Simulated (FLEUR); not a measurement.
## Ge: 7 runs along one coordinate

System: Ge (Cmcm, 2 atoms in the cell).
Method: Kohn-Sham DFT of a periodic cell, PBEsol, all-electron, no spin polarisation (FLEUR MaX-R8.1 (later development tree)).

The 7 runs differ only in the geometry, by an even scaling of the cell at fixed fractional positions. The structure derives from a Materials Project entry.

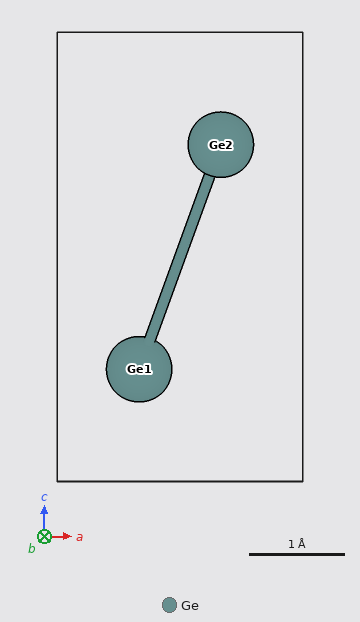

Figure 1. The structure of run 4 (ball-and-stick view of the cell of the calculation, along the b axis; atoms are numbered from 1 in the order of the input). An atom can appear more than once, as a periodic image.

## Input of run 4
```
<?xml version="1.0" encoding="UTF-8" standalone="no"?>
<fleurInput fleurInputVersion="0.39">
   <comment>
      Ge                                                                                                  
   </comment>
   <calculationSetup>
      <cutoffs Kmax="4.1" Gmax="12.7" GmaxXC="12.7" numbands="0"/>
      <scfLoop itmax="60" minDistance="0.00001" maxIterBroyd="15" imix="Anderson" alpha="0.05" precondParam="0.0" spinf="2.0" sdNocoIR="T"/>
      <coreElectrons ctail="T" frcor="F" kcrel="0" coretail_lmax="0"/>
      <xcFunctional name="PBEs" relativisticCorrections="F"/>
      <magnetism jspins="1"/>
      <soc l_soc="F" theta="0.0" phi="0.0" spav="F"/>
      <expertModes spex="0" secvar="F"/>
      <geometryOptimization l_f="T" forcealpha="1.0" forcemix="BFGS" epsdisp="0.0005" epsforce="0.0002"/>
      <ldaU l_linMix="F" mixParam="0.05" spinf="1.0"/>
   </calculationSetup>
   <cell>
      <bzIntegration valenceElectrons="44.0" mode="hist" fermiSmearingEnergy="0.00183747">
         <kPointListSelection listName="default-1"/>
         <!-- k-points included here -->
         <xi:include xmlns:xi="http://www.w3.org/2001/XInclude" href="kpts.xml"> </xi:include>
      </bzIntegration>
      <!-- symmetry operations included here -->
      <xi:include xmlns:xi="http://www.w3.org/2001/XInclude" href="sym.xml"> </xi:include>
      <bulkLattice scale="1.0">
         <bravaisMatrix>
            <row-1>    2.8120124871599446    -4.9032527412451854     0.0000000000000000</row-1>
            <row-2>    2.8120124871599446     4.9032527412451854     0.0000000000000000</row-2>
            <row-3>    0.0000000000000000     0.0000000000000000     8.9338612709119740</row-3>
         </bravaisMatrix>
      </bulkLattice>
   </cell>
   <atomSpecies>
      <species name="Germanium (Ge)" element="Ge" atomicNumber="32">
         <mtSphere radius="2.48" gridPoints="847" logIncrement="0.015"/>
         <atomicCutoffs lmax="10" lnonsphr="10"/>
         <electronConfig flipSpins="F">
            <coreConfig>(1s1/2) (2s1/2) (2p1/2) (2p3/2)</coreConfig>
            <valenceConfig>(3s1/2) (3p1/2) (3p3/2) (4s1/2) (3d3/2) (3d5/2) (4p1/2) (4p3/2)</valenceConfig>
            <stateOccupation state="(4p1/2)" spinUp="0.333333" spinDown="0.333333"/>
            <stateOccupation state="(4p3/2)" spinUp="0.666667" spinDown="0.666667"/>
         </electronConfig>
         <energyParameters s="4" p="4" d="3" f="4"/>
         <lo type="SCLO" l="0" n="3" eDeriv="0"/>
         <lo type="SCLO" l="1" n="3" eDeriv="0"/>
         <lo type="SCLO" l="1" n="3" eDeriv="1"/>
         <lo type="HELO" l="2" n="4" eDeriv="0"/>
         <lo type="HELO" l="2" n="4" eDeriv="1"/>
         <lo type="SCLO" l="3" n="4" eDeriv="2"/>
      </species>
   </atomSpecies>
   <atomGroups>
      <atomGroup species="Germanium (Ge)">
         <relPos label="                   1">.3334466300 -.3334466300 1.000/4.000</relPos>
         <relPos label="                   2">-.3334466300 .3334466300 -1.000/4.000</relPos>
         <force calculate="T" relaxXYZ="TTT"/>
      </atomGroup>
   </atomGroups>
   <output dos="F" band="F" slice="F">
      <checks vchk="F" cdinf="F"/>
      <bandDOS minEnergy="-.5*Htr" maxEnergy="0.5*Htr" sigma="0.015" storeEVData="T"/>
      <vacuumDOS vacdos="F" integ="F" star="F" nstars="0" locx1="0.0" locy1="0.0" locx2="0.0" locy2="0.0" nstm="0" tworkf="0.0"/>
      <unfoldingBand unfoldBand="F" supercellX="1" supercellY="1" supercellZ="1"/>
      <plotting iplot="0" polar="F">
         <plot TwoD="T" vec1="  1.0  0.0  0.0" vec2="  0.0  1.0  0.0" vec3="  0.0  0.0  1.0" zero="  0.0  0.0  0.0" file="plot"/>
      </plotting>
      <chargeDensitySlicing numkpt="0" minEigenval="0.0" maxEigenval="0.0" nnne="0" pallst="F"/>
      <specialOutput eonly="F"/>
      <moessbauerParams electricFieldGradient="T" isomerShift="T" coreHyperfine="T" valenceHyperfine="T"/>
      <magneticCircularDichroism mcd="F" energyLo="-10.0" energyUp="0.0"/>
   </output>
  <!-- We include the file relax.xml here to enable relaxations (see documentation) -->
  <xi:include xmlns:xi="http://www.w3.org/2001/XInclude" href="relax.xml"> <xi:fallback/> </xi:include>
</fleurInput>
```

Command:
```bash
inpgen -f crystal.txt -profile fastHighL; fleur_MPI
```

Lattice vectors (Å) and fractional positions of run 4:
```
   1.488053   -2.594690    0.000000
   1.488053    2.594690    0.000000
   0.000000    0.000000    4.727596
Ge  0.333447  0.666553  0.250000
Ge  0.666553  0.333447  0.750000
```

Run 2 has the same physical settings and fractional positions; its lattice vectors (Å) are:
```
   1.467942   -2.559622    0.000000
   1.467942    2.559622    0.000000
   0.000000    0.000000    4.663702
```

## Results, with one run withheld

| run | volume per atom (Å³) | free energy per atom, from the lowest run given (meV) |
| --- | --- | --- |
| 1 | 17.158 | 21.98 |
| 2 | 17.523 | ? |
| 3 | 17.888 | 3.17 |
| 4 | 18.253 | 0.00 |
| 5 | 18.618 | 0.43 |
| 6 | 18.984 | 4.10 |
| 7 | 19.349 | 10.71 |

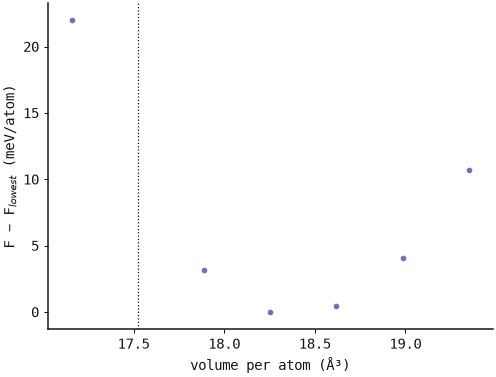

Figure 2. Free energy per atom of the runs given; the dotted line marks run 2.

Estimate the energy of run 2 from the others.

A cubic polynomial in V^(−2/3) (the Birch–Murnaghan form), fitted to the 6 runs given, misses them by at most 0.01 meV per atom. With x = V^(−2/3) − 0.14373 Å⁻², it reads F = −0.22678 + 184.25 x + 4.7994e+05 x² + 4.7782e+05 x³ (meV per atom). At run 2 it gives 10.35 meV per atom, and the run itself gives 10.36. The fit has its minimum at 18.389 Å³ per atom, where V d²F/dV² gives 76.5 GPa. Cell shape and fractional positions are held, so this is the stiffness under even scaling; the relaxed bulk modulus wasn't computed.

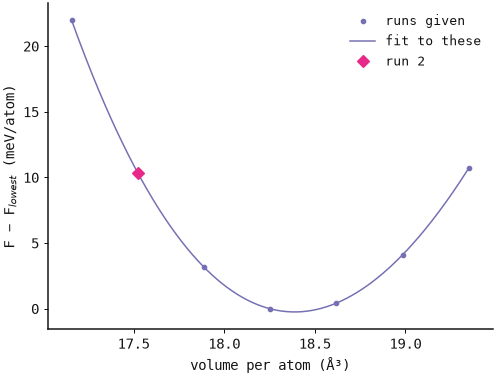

Figure 3. The fit and the withheld run.

## Output (run 2)
```
Welcome to FLEUR        (www.flapw.de)
      MaX-Release 8.1          (www.max-centre.eu)

 ========== k-point set info ==========
 Selected k-point list: default-1
 k-point list type: mesh
 10 x 10 x 6
 Number of k points: 124

 ------------Calculation Setup---------------------------
 Number of MPI-tasks      :            1
 Number of PE/node        :            1
 Number of OMP-threads    :            1
 Most efficient MPI parallelization for:
           1           2           4          31          62         124
 Additional eigenvalue parallelization possible
 Number of basis functions:          372
 Approximate size of matrices (H+S) per k-point:         0.002 GB
 --------------------------------------------------------

 Iteration:     1   Distance:       4.34575655 me/bohr^3

 Iteration:     2   Distance:       3.98898307 me/bohr^3

 Iteration:     3   Distance:       1.71355571 me/bohr^3

 Iteration:     4   Distance:       0.16623905 me/bohr^3

 Iteration:     5   Distance:       0.16759217 me/bohr^3

 Iteration:     6   Distance:       0.03342571 me/bohr^3

 Iteration:     7   Distance:       0.00290027 me/bohr^3

 Iteration:     8   Distance:       0.00195192 me/bohr^3

 Iteration:     9   Distance:       0.00032683 me/bohr^3

 Iteration:    10   Distance:       0.00020873 me/bohr^3

 Iteration:    11   Distance:       0.00004627 me/bohr^3

 Iteration:    12   Distance:       0.00000146 me/bohr^3

 ********************************************************************
 Run finished successfully
 Stop message:
   all done
 ********************************************************************
```

Wall time of the runs with 2 atoms in the input: PBEsol equation of state (6 runs), 80 to 89 s each; PBEsol single point, 2.8 min. They ran on one thread of Arm Neoverse V1. This isn't a like-for-like benchmark. The hosts were shared, so the times are rough.
